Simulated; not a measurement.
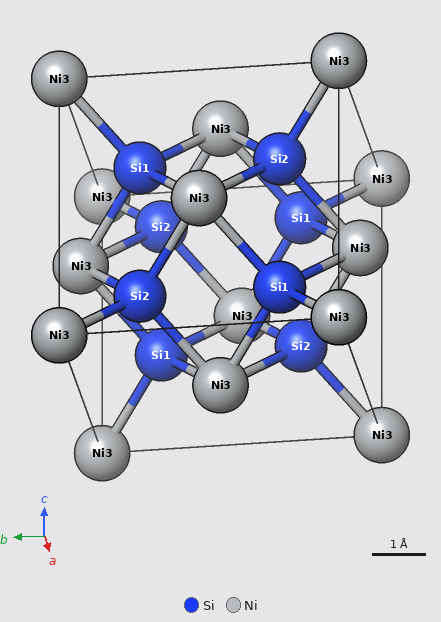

Figure 1. The input geometry of the first run (ball-and-stick view of the cell 4 times as large as that of the calculation, set on its symmetry axes, seen at an oblique angle; atoms are numbered from 1 in the order of the input). Near neighbours in the crystal (not all of them lie inside the picture): Si has 4 Ni at 2.34 Å; Ni has 8 Si at 2.34 Å.

# Two runs on NiSi₂

System: NiSi₂ (Fm-3m, 3 atoms in the cell).
Method of the first run: DFT PBE, scalar-relativistic, plane waves, PAW, spin-polarised.

The structure derives from an entry of the Crystallography Open Database. Text and figures count atoms from 1; the logs count them from 0 in places.

## Input file, the first run
```yaml
crystal:
  lattice:
    - [0.0, 2.703, 2.703]
    - [2.703, 0.0, 2.703]
    - [2.703, 2.703, 0.0]
  atoms:
    - { symbol: Si, position: [0.25, 0.25, 0.25] }
    - { symbol: Si, position: [0.75, 0.75, 0.75] }
    - { symbol: Ni, position: [0.0, 0.0, 0.0], spin: 2.0 }
magnetization:
  spin_polarized: true
basis:
  ecutwfc: 420
  fft_grid_basis: typed
kpoints:
  mp_grid: { grid: [12, 12, 12] }
hamiltonian:
  xc: pbe
scf:
  occupations: { method: gaussian, width: 0.05 }
output:
  forces: true
  stress: true
  eigenvalues: true
  bader: true
  write_density: true
  volumetric_format: npy
  populations: true
  elf: true
```

Command:
```bash
dft run input.yaml --threads 2 --pin off --max-ram 4096MiB --backend cpu --events-out ev --progress --plain --runs-dir out
```

Hardware: 2 threads of Arm Neoverse N1, 98 GiB of memory available, shared host.

## Output, shortened to warnings, some set-up lines, iterations and results (the first run)
```
WARN: the starting moments were not kept: the SCF closed with an absolute magnetisation of 2.3e-6 μB, where they sum to 2 μB in size (1 site). That is at most 0.1 of that sum. Measured as dr2_m measures the in/out step, that magnetisation stands 5.6e-12 eV from none, at or under the dr2_threshold of 1.0e-7 eV: it is no larger than a step whose dr2_m would equal this threshold. The system may hold …
Basis set: ecut = 420 eV, 749 PW (Γ), exchange–correlation on 54×54×54 points (8 copies of the dense FFT grid, shifted against one another)
Symmetry: 48 space group operations
k-points: 72 of 1728
Initial density: superposition of atomic densities (chi_scale 0.1, normalization cell)
[...]
SCF iter   1: F=—  HF=-7111.921570 eV  |F-HF|=—  |Δ(HF+E_count)|=         —  Δρ=1.63e-1 (↑1.63e-1 ↓1.10e-1)  dr2=1.42e0  dr2_m=6.45e0  M=0.092 μB ∫|m|=0.293 μB  β_m=0.30  …
SCF iter   2: F=—  HF=-7111.254574 eV  |F-HF|=—  |Δ(HF+E_count)|=   6.67e-1  Δρ=1.15e-1 (↑8.24e-2 ↓1.15e-1)  dr2=1.18e0  dr2_m=3.40e0  M=0.103 μB ∫|m|=0.208 μB  β_m=0.59  …
SCF iter   3: F=—  HF=-7112.795336 eV  |F-HF|=—  |Δ(HF+E_count)|=    1.54e0  Δρ=7.16e-2 (↑7.16e-2 ↓1.83e-2)  dr2=9.03e-1  dr2_m=5.58e-1  M=0.038 μB ∫|m|=0.111 μB  β_m=0.65  …
SCF iter   4: F=—  HF=-7112.454817 eV  |F-HF|=—  |Δ(HF+E_count)|=   3.41e-1  Δρ=1.71e-2 (↑1.36e-2 ↓1.71e-2)  dr2=3.93e-1  dr2_m=1.44e-3  M=0.006 μB ∫|m|=0.021 μB  β_m=0.70  …
SCF iter   5: F=—  HF=-7112.383238 eV  |F-HF|=—  |Δ(HF+E_count)|=   7.16e-2  Δρ=5.50e-3 (↑4.58e-3 ↓5.50e-3)  dr2=2.26e-2  dr2_m=1.56e-4  M=-0.002 μB ∫|m|=0.003 μB  β_m=0.85  …
SCF iter   6: F=—  HF=-7112.392122 eV  |F-HF|=—  |Δ(HF+E_count)|=   8.88e-3  Δρ=4.01e-3 (↑4.01e-3 ↓3.89e-3)  dr2=1.55e-2  dr2_m=2.89e-6  M=0.001 μB ∫|m|=0.002 μB  β_m=0.92  …
SCF iter   7: F=—  HF=-7112.392549 eV  |F-HF|=—  |Δ(HF+E_count)|=   4.27e-4  Δρ=4.11e-4 (↑4.11e-4 ↓3.98e-4)  dr2=3.27e-4  dr2_m=5.92e-7  M=0.001 μB ∫|m|=0.001 μB  β_m=0.96  …
SCF iter   8: F=—  HF=-7112.392709 eV  |F-HF|=—  |Δ(HF+E_count)|=   1.60e-4  Δρ=1.51e-4 (↑1.51e-4 ↓1.07e-4)  dr2=2.54e-5  dr2_m=2.37e-7  M=-0.000 μB ∫|m|=0.000 μB  β_m=0.98  …
SCF iter   9: F=—  HF=-7112.392716 eV  |F-HF|=—  |Δ(HF+E_count)|=   7.29e-6  Δρ=7.56e-5 (↑7.56e-5 ↓6.07e-5)  dr2=5.72e-6  dr2_m=2.33e-8  M=-0.000 μB ∫|m|=0.000 μB  β_m=0.99  …
SCF iter  10: F=—  HF=-7112.392716 eV  |F-HF|=—  |Δ(HF+E_count)|=   5.07e-8  Δρ=8.48e-6 (↑8.48e-6 ↓5.24e-6)  dr2=5.55e-8  dr2_m=1.07e-9  M=-0.000 μB ∫|m|=0.000 μB  β_m=1.00  …
SCF iter  11: F=—  HF=-7112.392716 eV  |F-HF|=—  |Δ(HF+E_count)|=   2.14e-9  Δρ=3.51e-6 (↑2.41e-6 ↓3.51e-6)  dr2=1.04e-8  dr2_m=1.16e-10  M=-0.000 μB ∫|m|=0.000 μB  β_m=1.00  …
SCF iter  12: F=-7112.392716 eV  HF=-7112.392716 eV  |F-HF|=5.08e-10  |Δ(HF+E_count)|=  1.89e-10  Δρ=7.80e-7 (↑5.66e-7 ↓7.80e-7)  dr2=5.48e-10  dr2_m=4.54e-12  M=-0.000 μB …
SCF 1 converged in 12 iterations: F = -7112.392716 eV  dr2 = 5.48e-10
WARN: the starting moments were not kept: the SCF closed with an absolute magnetisation of 2.3e-6 μB, where they sum to 2 μB in size (1 site). That is at most 0.1 of that sum. Measured as dr2_m measures the in/out step, that magnetisation stands 5.6e-12 eV from none, at or under the dr2_threshold …
SCF converged after 12 iterations
Magnetization: -0.0000 μB (13.0000 up, 13.0000 down)
Absolute magnetization: 0.0000 μB (∫|ρ↑−ρ↓|, with the PAW one-centre terms)
Spin contamination: 0.0000 ħ² per cell (⟨S²⟩ above its minimum at these occupations)
Per-site moments (μB) at R_I (Å): [(-1.2370265586114976e-7, 0.9656074999021018), (-1.2370265584330902e-7, 0.9656074999021016), (-1.1048085516826734e-6, 0.9656074999021016)]
Free energy (F): -7112.392716 eV
Harris-Foulkes:  -7112.392716 eV  (|F-HF|=5.08e-10)
Internal energy: -7112.391116 eV  (E = F + TS)
E sigma→0 (E₀):  -7112.391916 eV
Entropy (-TS):   -0.001601 eV (-0.534 meV/atom)
Fermi energy:    13.278429 eV
--- Per-component energies (eV) ---
  E_band       = -344.183543
  E_kinetic    = 370.673748
  E_local      = -4905.640329  (includes V_loc(G=0)·N_el)
  E_nonlocal   = 679.311028
  E_hartree    = 2121.735805
  E_xc         = -199.426265
  E_vxc        = -208.698770  (∫ρ·V_xc dr)
  E_paw        = -2651.196747  (= ΣΔE_a)
[...]
```

For the second run the input was changed thus:
```diff
-    - [0.0, 2.703, 2.703]
-    - [2.703, 0.0, 2.703]
-    - [2.703, 2.703, 0.0]
+    - [0.0, 2.6478212519, 2.6478212519]
+    - [2.6478212519, 0.0, 2.6478212519]
+    - [2.6478212519, 2.6478212519, 0.0]
-    - { symbol: Ni, position: [0.0, 0.0, 0.0], spin: 2.0 }
+    - { symbol: Ni, position: [0.0, 0.0, 0.0] }
```

What does this change do to the results?

With the same functional and potentials, the second run lies 41.7 meV per atom higher. The pressure goes from 3.14 to 14.51 GPa. The volume per atom goes from 13.17 to 12.38 Å³. The SCF takes 13 iterations against 12. The plane waves at Γ go from 749 to 725.

## Output, shortened to warnings, some set-up lines, iterations and results (the second run)
```
Basis set: ecut = 420 eV, 725 PW (Γ), exchange–correlation on 54×54×54 points (8 copies of the dense FFT grid, shifted against one another)
Symmetry: 48 space group operations
k-points: 72 of 1728
Initial density: superposition of atomic densities (chi_scale 0.1, normalization cell, long waves kept (reshape's long-wave potential 0.00 eV rms))
[...]
SCF iter   1: F=—  HF=-7113.068967 eV  |F-HF|=—  |Δ(HF+E_count)|=         —  Δρ=4.45e-2 (↑4.45e-2 ↓4.45e-2)  dr2=3.65e0  dr2_m=0.00e0  M=0.000 μB ∫|m|=0.000 μB  β_m=0.30  …
SCF iter   2: F=—  HF=-7111.735505 eV  |F-HF|=—  |Δ(HF+E_count)|=    1.33e0  Δρ=5.05e-2 (↑3.27e-2 ↓5.05e-2)  dr2=7.11e-1  dr2_m=4.34e-1  M=1.121 μB ∫|m|=1.121 μB  …
SCF iter   3: F=—  HF=-7112.561465 eV  |F-HF|=—  |Δ(HF+E_count)|=         —  Δρ=4.69e-2 (↑4.69e-2 ↓2.85e-2)  dr2=9.08e-1  dr2_m=2.59e-1  M=0.128 μB ∫|m|=0.146 μB  β_m=0.30  …
SCF iter   4: F=—  HF=-7112.445703 eV  |F-HF|=—  |Δ(HF+E_count)|=   1.16e-1  Δρ=3.14e-2 (↑2.34e-2 ↓3.14e-2)  dr2=7.49e-1  dr2_m=1.53e-1  M=0.099 μB ∫|m|=0.115 μB  β_m=0.52  …
SCF iter   5: F=—  HF=-7112.345306 eV  |F-HF|=—  |Δ(HF+E_count)|=   1.00e-1  Δρ=2.48e-2 (↑2.48e-2 ↓1.34e-2)  dr2=2.84e-1  dr2_m=4.76e-2  M=0.065 μB ∫|m|=0.085 μB  β_m=0.75  …
SCF iter   6: F=—  HF=-7112.270066 eV  |F-HF|=—  |Δ(HF+E_count)|=   7.52e-2  Δρ=8.09e-3 (↑8.09e-3 ↓6.88e-3)  dr2=5.61e-2  dr2_m=2.26e-4  M=0.004 μB ∫|m|=0.017 μB  β_m=0.88  …
SCF iter   7: F=—  HF=-7112.266872 eV  |F-HF|=—  |Δ(HF+E_count)|=         —  Δρ=9.38e-4 (↑9.38e-4 ↓9.38e-4)  dr2=1.05e-3  dr2_m=0.00e0  M=0.000 μB ∫|m|=0.000 μB  β_m=0.88  …
SCF iter   8: F=—  HF=-7112.267352 eV  |F-HF|=—  |Δ(HF+E_count)|=   4.80e-4  Δρ=3.19e-4 (↑3.19e-4 ↓3.19e-4)  dr2=1.91e-4  dr2_m=0.00e0  M=0.000 μB ∫|m|=0.000 μB  β_m=0.94  …
SCF iter   9: F=—  HF=-7112.267621 eV  |F-HF|=—  |Δ(HF+E_count)|=   2.69e-4  Δρ=1.18e-3 (↑1.18e-3 ↓1.18e-3)  dr2=1.37e-3  dr2_m=0.00e0  M=0.000 μB ∫|m|=0.000 μB  β_m=0.65  …
SCF iter  10: F=—  HF=-7112.267451 eV  |F-HF|=—  |Δ(HF+E_count)|=   1.70e-4  Δρ=4.56e-4 (↑4.56e-4 ↓4.56e-4)  dr2=1.90e-4  dr2_m=0.00e0  M=0.000 μB ∫|m|=0.000 μB  β_m=0.82  …
SCF iter  11: F=—  HF=-7112.267461 eV  |F-HF|=—  |Δ(HF+E_count)|=   9.94e-6  Δρ=5.18e-5 (↑5.18e-5 ↓5.18e-5)  dr2=5.61e-6  dr2_m=0.00e0  M=0.000 μB ∫|m|=0.000 μB  β_m=0.86  …
SCF iter  12: F=—  HF=-7112.267467 eV  |F-HF|=—  |Δ(HF+E_count)|=   6.13e-6  Δρ=2.48e-5 (↑2.48e-5 ↓2.48e-5)  dr2=7.77e-7  dr2_m=0.00e0  M=0.000 μB ∫|m|=0.000 μB  β_m=0.93  …
SCF iter  13: F=-7112.267467 eV  HF=-7112.267467 eV  |F-HF|=1.84e-9  |Δ(HF+E_count)|=   9.41e-8  Δρ=7.92e-7 (↑7.92e-7 ↓7.92e-7)  dr2=9.54e-10  dr2_m=0.00e0  M=0.000 μB …
SCF 1 converged in 13 iterations: F = -7112.267467 eV  dr2 = 9.54e-10
SCF converged after 13 iterations
Magnetization: 0.0000 μB (13.0000 up, 13.0000 down)
Absolute magnetization: 0.0000 μB (∫|ρ↑−ρ↓|)
Spin contamination: 0.0000 ħ² per cell (⟨S²⟩ above its minimum at these occupations)
Per-site moments (μB) at R_I (Å): [(0.0, 0.9458956933906076), (0.0, 0.9458956933906076), (0.0, 0.9458956933906076)]
Free energy (F): -7112.267467 eV
Harris-Foulkes:  -7112.267467 eV  (|F-HF|=1.84e-9)
Internal energy: -7112.266543 eV  (E = F + TS)
E sigma→0 (E₀):  -7112.267005 eV
Entropy (-TS):   -0.000924 eV (-0.308 meV/atom)
Fermi energy:    14.465017 eV
--- Per-component energies (eV) ---
  E_band       = -323.402017
  E_kinetic    = 375.065139
  E_local      = -4823.130419  (includes V_loc(G=0)·N_el)
  E_nonlocal   = 678.677046
  E_hartree    = 2089.430285
  E_xc         = -201.297982
  E_vxc        = -211.203805  (∫ρ·V_xc dr)
  E_paw        = -2650.483682  (= ΣΔE_a)
  E_vpaw       = -521.671466  (= ΣTr[D̂ρ^β])
  E_aug_tail   = 0.000531  (compensation charges beyond the density's cutoff)
  E_ewald      = -2580.527461
  E_smearing   = -0.000924  (= −TS)
  E_closure    = 0.000000  (closes the sum)
  Σ components = -7112.267467   (vs F -7112.267467, Δ=0.00e0)
--- Forces (eV/Å), atoms counted from 1 ---
  atom   1  Si     0.00000000     0.00000000    -0.00000000
  atom   2  Si    -0.00000000    -0.00000000     0.00000000
  atom   3  Ni    -0.00000000     0.00000000    -0.00000000
  max |Σ_I F_I| component: 2.78e-17 eV/Å
--- Stress (GPa, compression-positive) ---
       14.506802      -0.000000       0.000000
       -0.000000      14.506802      -0.000000
       -0.000000      -0.000000      14.506802
  P = ⅓ Tr σ = 14.5068 GPa (145.068 kbar)
--- Löwdin populations: 3 sites ---
  site symbol       q [e]    m [muB]
     0     Si      4.0635     0.0000
     1     Si      4.0635     0.0000
     2     Ni     17.4859     0.0000
  spilling = 0.014888 (of n_electrons = 26.000000)
--- Bader charges: 3 sites ---
  site symbol  charge [e]  shift [e]    m [muB]
     0     Si      0.5408     0.0053     0.0000
     1     Si      0.5408     0.0053     0.0000
     2     Ni     -1.0816     0.0106     0.0000
  estimated error of the sums over rays = 5.0e-4 e
```

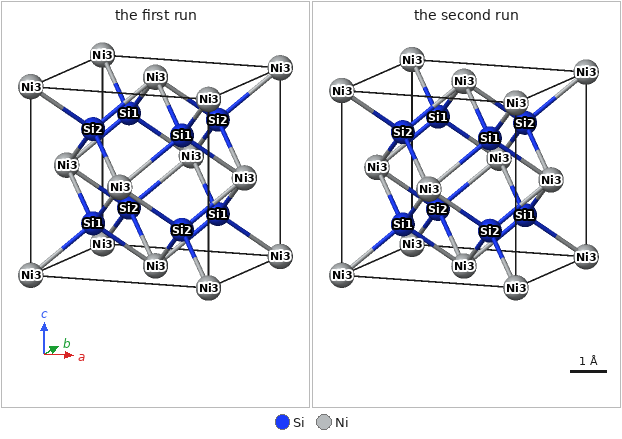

Figure 2. The two input geometries at one scale (ball-and-stick view of the cell 4 times as large as that of the calculation, set on its symmetry axes, seen slightly off an axis). No atom moves by more than 0.005 Å relative to the cell. The volume changes by −6.0 %, with a = b = c 5.406 → 5.296 Å (−2.0 %). Among the contacts that change: Si1–Ni3 2.341 → 2.293 Å.

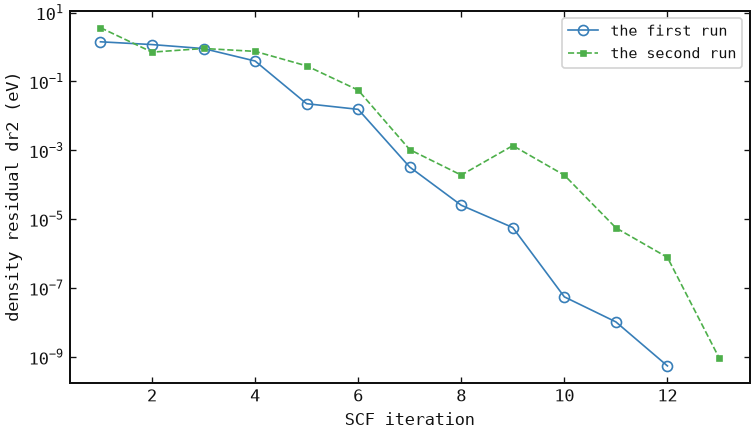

Figure 3. Convergence of the two runs: density residual dr2 against the SCF iteration. The first run takes 12 iterations in all, and the second run takes 13.

## The two runs side by side

```tsv
quantity	the first run	the second run
outcome	converged	converged
free energy per atom (eV)	−2370.7976	−2370.7558
energy per atom, smearing taken to zero (eV)	−2370.7973	−2370.7557
gap on the mesh (eV)	0.00	0.00
net moment of the cell (μB)	0.00	0.00
absolute moment of the cell (μB)	0.00	0.00
pressure (GPa)	3.14	14.51
volume per atom (Å³)	13.17	12.38
largest force (eV/Å)	0.000	0.000
SCF iterations	12	13
irreducible k-points	72	72
plane waves at Γ	749	725
wall time (shared host)	31 s	32 s
```

For the first run: Warnings: some starting moments were not kept. For the second run: Warnings: spin is on but no starting moments are given. The cell is under a pressure of 14.5 GPa at this level, so it is not at its equilibrium volume.
